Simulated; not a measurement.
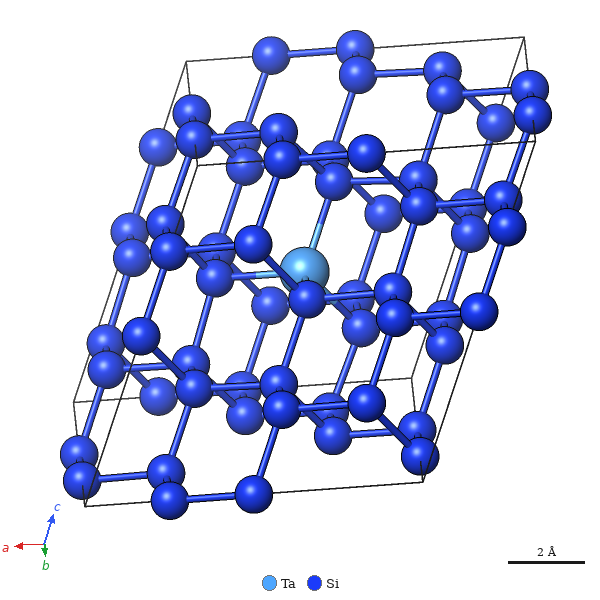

Ball-and-stick drawing of the structure, looking from a general direction. The wireframe shows the supercell. The host is Si, in a cell of 32 sites, and the cell is neutral.

What has been changed against the perfect crystal?

Tantalum on a silicon site (a substitutional impurity). It is bonded to four Si in a tetrahedral arrangement at about 2.5 Å.

Calculation details: DFT PBE, scalar-relativistic, plane waves, PAW; wavefunction cutoff 420 eV, a 2×2×2 mesh of k-points, Gaussian smearing of 0.02 eV, collinear spins.

Is there a net moment in the defective cell?

Yes, a net moment of 1.0 μB per cell in this solution.

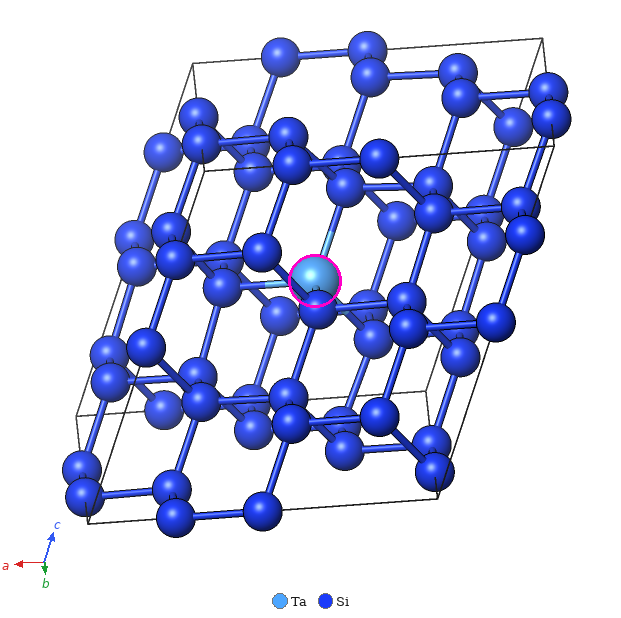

The same cell with a ring at the defect's site.

The atoms were relaxed in the host's cell with DFT PBE, scalar-relativistic, plane waves, PAW.

Cost: the PBE relaxation behind this (32 atoms in its input) needed 37 s (wall time) on 8 threads of Arm Neoverse V1, with a peak memory of 1.6 GiB. The machine was shared, so the time is rough. The program was a development build.
